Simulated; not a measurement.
# TiO$_{2}$: field-gradient calculation

- system: TiO$_{2}$ (Pbcn, 12 atoms in the cell)
- method: DFT, PBE, plane waves, PAW, no spin polarisation

The structure derives from an entry of the Crystallography Open Database. Some settings of this run were made unusual or wrong on purpose.

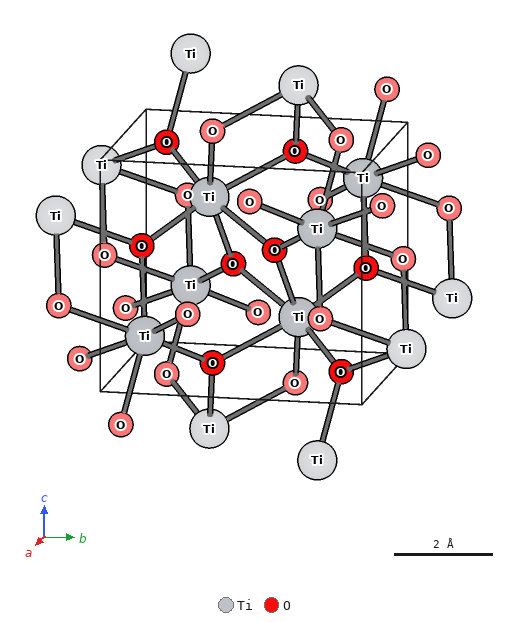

**Figure 1.** The input geometry (ball-and-stick view of the cell of the calculation, seen slightly off an axis; neighbours outside the cell are drawn fainter). Near neighbours in the crystal (not all of them lie inside the picture): Ti has 6 O at 1.87 to 2.06 Å; O has 3 Ti at 1.87 to 2.06 Å.

## Input file
```yaml
crystal:
  lattice:
    - [4.5318, 0.0, 0.0]
    - [0.0, 5.5019, 0.0]
    - [0.0, 0.0, 4.9063]
  atoms:
    - { symbol: Ti, position: [0.0, 0.1704, 0.25] }
    - { symbol: Ti, position: [0.5, 0.3296, 0.75] }
    - { symbol: Ti, position: [0.0, 0.8296, 0.75] }
    - { symbol: Ti, position: [0.5, 0.6704, 0.25] }
    - { symbol: O, position: [0.2716, 0.3814, 0.4142] }
    - { symbol: O, position: [0.2284, 0.1186, 0.9142] }
    - { symbol: O, position: [0.7716, 0.1186, 0.5858] }
    - { symbol: O, position: [0.7284, 0.3814, 0.0858] }
    - { symbol: O, position: [0.7284, 0.6186, 0.5858] }
    - { symbol: O, position: [0.7716, 0.8814, 0.0858] }
    - { symbol: O, position: [0.2284, 0.8814, 0.4142] }
    - { symbol: O, position: [0.2716, 0.6186, 0.9142] }
kpoints:
  mp_grid: { grid: [5, 4, 4] }
scf:
  occupations: { method: fixed }
  max_iter: 100
hamiltonian:
  xc: pbe
  pseudopotentials: { kind: paw }
output:
  forces: true
  stress: true
  populations: true
  efg:
    quadrupole_moments_barn: { Ti: 0.247, O: -0.02558 }
    contact_densities: true
```

Machine: 1 thread of Arm Neoverse V2, 24 GiB of memory available, shared host.

Command:
```bash
dft run input.yaml --threads 1 --pin off --max-ram 2560MiB --backend cpu --events-out ev --progress --plain --runs-dir out
```

## What the program printed
```
Engine: dft, aarch64-unknown-linux-gnu
Pseudopotentials: kind: paw
Pseudopotential: Ti, paw, valence charge 12, recommended cutoff 420 eV (normal), Ti.paw
Pseudopotential: O, paw, valence charge 6, recommended cutoff 420 eV (normal), O.paw
Functional definition: PBE
  parameter kappa = 0.804
  parameter beta = 0.06672455060314922
  exchange = pbe_x(kappa = kappa, mu = beta*pi^2/3)
  correlation = pbe_c(beta = beta)
Crystal: 12 atoms, lattice volume = 122.331 Å³
Basis set: ecut = 420 eV, 2409 PW (Γ), exchange–correlation on 64×80×72 points (8 copies of the dense FFT grid, shifted against one another)
Bands: 60, of which v1, the nominal top of the filled ones, is band 48 counted from 1 (47 counted from 0)
Symmetry: 8 space group operations
Space group: Pbcn (ITA 60), of the structure as read, at distance tolerance 5.0e-5 Å
k-points: 27 of 80
Non-local potential: Ti, projectors of the file, l = 0: 3, l = 1: 2, l = 2: 3, l = 3: 1
Non-local potential: O, projectors of the file, l = 0: 2, l = 1: 2, l = 2: 1
PAW form: soft (Blöchl's): semilocal exchange-correlation on the pseudo side does not see the compensation charge
PAW one-centre angular grid: Ti, 590 points (default); XC on 64 Gauss nodes
PAW one-centre angular grid: O, 110 points (default); XC on 64 Gauss nodes
Initial density: superposition of atomic densities (neutral atoms: chi_scale 0, normalization atom), corrected by the library's trained network
Initial wavefunctions: pseudopotential atomic-orbital guess
Functional: x = pbe(κ = 0.804, μ = 0.2195149727645171), c = pbe(β = 0.06672455060314922)
SCF iter   1: F=—  HF=-14554.585054 eV  |F-HF|=—  |Δ(HF+E_count)|=         —  Δρ=3.70e-3  dr2=5.50e-3  ethr=1.77e-3  ⟨swp⟩=3.1  Hψ=5376  notcnv=0  defer=172
preconditioner: auto → Resta (q_TF=auto, 2.620 Å⁻¹)  ε∞=8.9  [insulator: Δε(μ)=2.552 eV  Ē_g=9.545 eV  n_scr=34 (ndim 8)  ℏωp=26.9 eV  f_vac=0.015  ε∞_Penn≈8.9]
SCF iter   2: F=—  HF=-14554.586254 eV  |F-HF|=—  |Δ(HF+E_count)|=   1.20e-3  Δρ=1.96e-3  dr2=1.59e-3  ethr=5.73e-6  ⟨swp⟩=2.4  Hψ=2646  notcnv=0  defer=268
SCF iter   3: F=—  HF=-14554.586923 eV  |F-HF|=—  |Δ(HF+E_count)|=   6.69e-4  Δρ=1.00e-3  dr2=5.42e-4  ethr=1.66e-6  ⟨swp⟩=2.0  Hψ=2164  notcnv=0  defer=268
SCF iter   4: F=—  HF=-14554.587148 eV  |F-HF|=—  |Δ(HF+E_count)|=   2.25e-4  Δρ=1.32e-4  dr2=1.00e-5  ethr=5.65e-7  ⟨swp⟩=2.0  Hψ=2104  notcnv=0  defer=160
SCF iter   5: F=—  HF=-14554.586955 eV  |F-HF|=—  |Δ(HF+E_count)|=   1.93e-4  Δρ=3.24e-5  dr2=8.11e-7  ethr=1.04e-8  ⟨swp⟩=2.0  Hψ=2324  notcnv=0  defer=160
SCF iter   6: F=-14554.586956 eV  HF=-14554.586956 eV  |F-HF|=4.63e-8  |Δ(HF+E_count)|=   6.34e-7  Δρ=7.20e-6  dr2=6.62e-8  ethr=1.04e-10  ⟨swp⟩=10.4  Hψ=7198  notcnv=0
SCF 1 converged in 6 iterations: F = -14554.586956 eV  dr2 = 6.62e-8
  greatest PAW one-centre occupation: 0.999 electrons in one spin orbital (limit 2), on the Ti atom at site 3 (counted from 0), in its partial waves of l = 0
SCF converged after 6 iterations
Free energy (F): -14554.586956 eV
Harris-Foulkes:  -14554.586956 eV  (|F-HF|=4.63e-8)
Internal energy: -14554.586956 eV  (E = F + TS)
E sigma→0 (E₀):  -14554.586956 eV
Fermi energy:    9.100734 eV
--- Per-component energies (eV) ---
  E_band       = -746.053493
  E_kinetic    = 2496.181547
  E_local      = -5971.065574  (includes V_loc(G=0)·N_el)
  E_nonlocal   = 393.857175
  E_hartree    = 2268.125596
  E_xc         = -986.060918
  E_vxc        = -1248.915838  (∫ρ·V_xc dr)
  E_paw        = -5444.607121  (= ΣΔE_a)
  E_vpaw       = -952.373088  (= ΣTr[D̂ρ^β])
  E_aug_tail   = 0.020176  (compensation charges beyond the density's cutoff)
  E_ewald      = -7311.037836
  E_smearing   = -0.000000  (= −TS)
  E_closure    = 0.000000  (closes the sum)
  Σ components = -14554.586956   (vs F -14554.586956, Δ=0.00e0)
--- Forces (eV/Å), atoms counted from 1 ---
  atom   1  Ti     0.00000000     0.13160939     0.00000000
  atom   2  Ti     0.00000000    -0.13160939     0.00000000
  atom   3  Ti     0.00000000    -0.13160939     0.00000000
  atom   4  Ti     0.00000000     0.13160939    -0.00000000
  atom   5  O     -0.00185132    -0.05006299     0.19570289
  atom   6  O      0.00185132     0.05006299     0.19570289
  atom   7  O     -0.00185132     0.05006299    -0.19570289
  atom   8  O      0.00185132    -0.05006299    -0.19570289
  atom   9  O      0.00185132     0.05006299    -0.19570289
  atom  10  O     -0.00185132    -0.05006299    -0.19570289
  atom  11  O      0.00185132    -0.05006299     0.19570289
  atom  12  O     -0.00185132     0.05006299     0.19570289
  max |Σ_I F_I| component: 2.78e-17 eV/Å
--- Stress (GPa, compression-positive) ---
        5.660074       0.000000       0.000000
        0.000000       6.415964       0.000000
        0.000000       0.000000       5.037052
  P = ⅓ Tr σ = 5.7044 GPa (57.044 kbar)
--- PAW observables at the nuclei: V_zz in 10²¹ V/m², potentials from the cell's mean, atoms counted from 1 ---
  atom   1  Ti V_zz =    -2.138914   η = 0.7083   by run symmetry: allowed   C_q = -12.7745 MHz
            electrostatic potential = -2527.524361 V   contact ρ = 56792.259059 e/Å³
  atom   2  Ti V_zz =    -2.138914   η = 0.7083   by run symmetry: allowed   C_q = -12.7745 MHz
            electrostatic potential = -2527.524361 V   contact ρ = 56792.259059 e/Å³
  atom   3  Ti V_zz =    -2.138914   η = 0.7083   by run symmetry: allowed   C_q = -12.7745 MHz
            electrostatic potential = -2527.524361 V   contact ρ = 56792.259059 e/Å³
  atom   4  Ti V_zz =    -2.138914   η = 0.7083   by run symmetry: allowed   C_q = -12.7745 MHz
            electrostatic potential = -2527.524361 V   contact ρ = 56792.259059 e/Å³
  atom   5  O  V_zz =    -2.769520   η = 0.5196   by run symmetry: allowed   C_q = +1.7130 MHz
            electrostatic potential = -625.135041 V   contact ρ = 2157.520430 e/Å³
  atom   6  O  V_zz =    -2.769520   η = 0.5196   by run symmetry: allowed   C_q = +1.7130 MHz
            electrostatic potential = -625.135041 V   contact ρ = 2157.520430 e/Å³
  atom   7  O  V_zz =    -2.769520   η = 0.5196   by run symmetry: allowed   C_q = +1.7130 MHz
            electrostatic potential = -625.135041 V   contact ρ = 2157.520430 e/Å³
  atom   8  O  V_zz =    -2.769520   η = 0.5196   by run symmetry: allowed   C_q = +1.7130 MHz
            electrostatic potential = -625.135041 V   contact ρ = 2157.520430 e/Å³
  atom   9  O  V_zz =    -2.769520   η = 0.5196   by run symmetry: allowed   C_q = +1.7130 MHz
            electrostatic potential = -625.135041 V   contact ρ = 2157.520430 e/Å³
  atom  10  O  V_zz =    -2.769520   η = 0.5196   by run symmetry: allowed   C_q = +1.7130 MHz
            electrostatic potential = -625.135041 V   contact ρ = 2157.520430 e/Å³
  atom  11  O  V_zz =    -2.769520   η = 0.5196   by run symmetry: allowed   C_q = +1.7130 MHz
            electrostatic potential = -625.135041 V   contact ρ = 2157.520430 e/Å³
  atom  12  O  V_zz =    -2.769520   η = 0.5196   by run symmetry: allowed   C_q = +1.7130 MHz
            electrostatic potential = -625.135041 V   contact ρ = 2157.520430 e/Å³
--- Band table (eV; the first three rows and the last of 27) ---
  k-point 0: bands = ["-47.2845", "-47.2620", "-47.2517", "-47.2468", "-23.7468", "-23.6651", "-23.6265", "-23.5831", "-23.5659", "-23.5410", "-23.5332", "-23.4952", "-23.4556", "-23.4491", "-23.4282", "-23.4280", "-8.7740", "-7.5797", "-7.3679", "-7.2011", "-7.1812", "-7.1527", "-6.9242", "-6.8278", "4.0406", "4.1948", "4.6060", "4.6765", "5.0953", "5.1031", "5.3383", "5.6983", "5.7874", "5.9632", "6.5278", "6.5635", "6.7883", "6.8673", "6.9226", "7.1897", "7.5216", "7.6068", "8.1704", "8.5444", "8.5529", "8.6966", "9.0821", "9.1007", "11.7607", "11.7778", "11.8943", "11.9354", "11.9380", "12.3780", "12.6574", "12.6660", "12.9701", "13.2220", "13.4818", "13.8056"]
  k-point 1: bands = ["-47.2789", "-47.2605", "-47.2532", "-47.2523", "-23.7080", "-23.6936", "-23.6593", "-23.6039", "-23.5381", "-23.5068", "-23.5036", "-23.4795", "-23.4744", "-23.4622", "-23.4576", "-23.4350", "-8.5603", "-7.6228", "-7.4461", "-7.3716", "-7.0686", "-7.0412", "-7.0181", "-6.9019", "4.2496", "4.3964", "4.6286", "4.6489", "4.7248", "5.1048", "5.4161", "5.5151", "5.9215", "6.0237", "6.3538", "6.6610", "6.8130", "7.0188", "7.1771", "7.2017", "7.4617", "7.8223", "7.9793", "8.0704", "8.3078", "8.7788", "8.8898", "8.9842", "11.8199", "11.8653", "11.9447", "11.9652", "12.2247", "12.3946", "12.5827", "12.8303", "13.0774", "13.3476", "13.3649", "13.8287"]
  k-point 2: bands = ["-47.2656", "-47.2656", "-47.2568", "-47.2568", "-23.7050", "-23.7050", "-23.6177", "-23.6177", "-23.5326", "-23.5326", "-23.4847", "-23.4847", "-23.4744", "-23.4744", "-23.4489", "-23.4489", "-8.0394", "-8.0394", "-7.4711", "-7.4711", "-7.0607", "-7.0607", "-6.9543", "-6.9543", "4.1802", "4.1802", "4.7955", "4.7955", "5.1177", "5.1177", "5.5955", "5.5955", "5.9266", "5.9266", "6.4746", "6.4746", "6.6625", "6.6625", "7.0439", "7.0439", "7.6412", "7.6412", "8.0267", "8.0267", "8.6333", "8.6333", "8.8089", "8.8089", "11.6698", "11.6698", "12.1280", "12.1280", "12.6224", "12.6224", "12.8281", "12.8281", "13.0268", "13.0268", "13.6226", "13.6226"]
  k-point 26: bands = ["-47.2612", "-47.2612", "-47.2612", "-47.2612", "-23.6919", "-23.6919", "-23.6902", "-23.6902", "-23.4866", "-23.4866", "-23.4839", "-23.4839", "-23.4592", "-23.4592", "-23.4547", "-23.4547", "-7.7094", "-7.7094", "-7.6687", "-7.6687", "-7.1139", "-7.1139", "-7.0638", "-7.0638", "4.5096", "4.5096", "4.6473", "4.6473", "5.1558", "5.1558", "5.2257", "5.2257", "6.2455", "6.2455", "6.3607", "6.3607", "7.2252", "7.2252", "7.2443", "7.2443", "7.7242", "7.7242", "7.8545", "7.8545", "8.1084", "8.1084", "8.5052", "8.5052", "11.9290", "11.9290", "12.2126", "12.2126", "12.5701", "12.5701", "12.6135", "12.6135", "12.9797", "12.9797", "13.1371", "13.1371"]
--- Löwdin populations: 12 sites ---
  site symbol       q [e]
     0     Ti     10.6419
     1     Ti     10.6419
     2     Ti     10.6419
     3     Ti     10.6419
     4      O      6.6400
     5      O      6.6400
     6      O      6.6400
     7      O      6.6400
     8      O      6.6400
     9      O      6.6400
    10      O      6.6400
    11      O      6.6400
  spilling = 0.003251 (of n_electrons = 96.000000)
```

## File populations.tsv
```
# site	symbol	l	j	q
# orbitals = lowdin
# n_electrons = 96.000000
# spilling = 0.003251
0	Ti	0_3S	-	1.928981
0	Ti	0_4S	-	0.443661
0	Ti	1_3P	-	5.985840
0	Ti	2_3D	-	2.283434
1	Ti	0_3S	-	1.928981
1	Ti	0_4S	-	0.443661
1	Ti	1_3P	-	5.985840
1	Ti	2_3D	-	2.283434
2	Ti	0_3S	-	1.928981
2	Ti	0_4S	-	0.443661
2	Ti	1_3P	-	5.985840
2	Ti	2_3D	-	2.283434
3	Ti	0_3S	-	1.928981
3	Ti	0_4S	-	0.443661
3	Ti	1_3P	-	5.985840
3	Ti	2_3D	-	2.283434
4	O	0_2S	-	1.755555
4	O	1_2P	-	4.884471
5	O	0_2S	-	1.755555
5	O	1_2P	-	4.884471
6	O	0_2S	-	1.755555
6	O	1_2P	-	4.884471
7	O	0_2S	-	1.755555
7	O	1_2P	-	4.884471
8	O	0_2S	-	1.755555
8	O	1_2P	-	4.884471
9	O	0_2S	-	1.755555
9	O	1_2P	-	4.884471
10	O	0_2S	-	1.755555
10	O	1_2P	-	4.884471
11	O	0_2S	-	1.755555
11	O	1_2P	-	4.884471
```

## What the run reported

```tsv
quantity	value
outcome	converged
space group (tolerance 0.01 Å)	Pbcn (60)
electrons treated	96
free energy	−14554.5870 eV
Fermi energy	9.101 eV
gap on the k-point mesh	2.57 eV
pressure	5.70 GPa
field gradient V_zz (10²¹ V/m²)	Ti −2.14, Ti −2.14, Ti −2.14, Ti −2.14, O −2.77, O −2.77, O −2.77, O −2.77 (the first 8 of 12 sites)
largest force (length of the vector)	0.202 eV/Å
wall time	13 s
peak memory	0.48 GiB
```

The input was spoiled on purpose: fixed occupations whatever the gap (`scf.occupations`). It hardly changed the energy here: the run converged to that of the sound run within 1 meV per atom.
